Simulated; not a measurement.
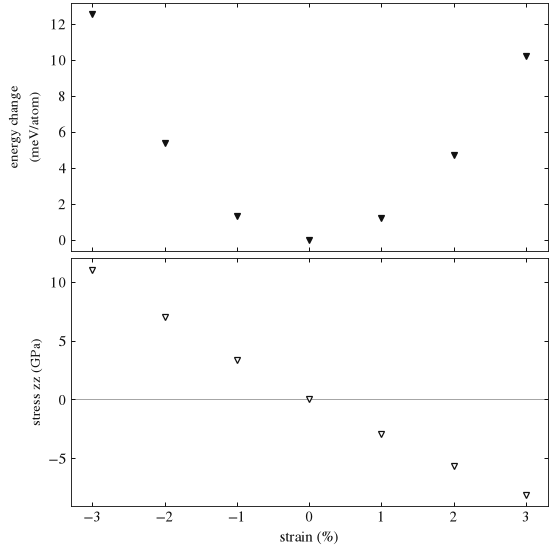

The figure shows the energy change and stress zz against strain for BaTiO₃, space group Pm-3m (No. 221).

Cell as given: a = 3.994 Å, b = 3.994 Å, c = 3.994 Å, α = 90.00°, β = 90.00°, γ = 90.00°; 5 atoms.

Computed with an electronic-structure code: energy, stress and cell of a relaxed crystal along a series of strains, atoms and what the cell freedom names relaxed within the symmetry; stress is positive in compression; plane waves with PAW datasets, Γ-centred k mesh; energies extrapolated to zero smearing. Level: r2SCAN, no spin polarisation.

```json
{"setting": "wave cutoff", "value": "500 eV"}
{"setting": "k mesh", "value": "8×8×8"}
{"setting": "occupations", "value": "Gaussian"}
{"setting": "smearing width", "value": "0.02 eV"}
{"setting": "strain kind", "value": "stretch along c with a and b held"}
{"setting": "cell freedom", "value": "cell held, only c stretched"}
```

**Does the undistorted structure sit at the bottom of the curve?**

Yes: the energy rises on both sides of the starting structure, which is therefore a minimum along this path.

**How does the stress zz vary with strain?**

It falls from 11.04 GPa at strain −3 % to −8.11 GPa at 3 %, and changes sign near 0 %.

The computed values:

| strain (%) | energy change (meV/atom) | stress zz (GPa) |
| --- | --- | --- |
| −3 | 12.51 | 11.04 |
| −2 | 5.37 | 6.99 |
| −1 | 1.29 | 3.32 |
| 0 | 0.00 | 0.00 |
| 1 | 1.21 | −2.99 |
| 2 | 4.68 | −5.69 |
| 3 | 10.19 | −8.11 |

Cost: 7 timed runs behind this (r2SCAN single point; inputs of 5 atoms) needed 21 to 44 s of wall time each (median 37 s), on one thread of Intel Xeon at 2.5 GHz (Skylake/Cascade Lake). Launch command: `dft run input.yaml --threads 1 --pin off --max-ram 2560MiB --backend cpu --events-out ev --progress --plain --runs-dir out`. The hosts were shared, and the program was a development build.
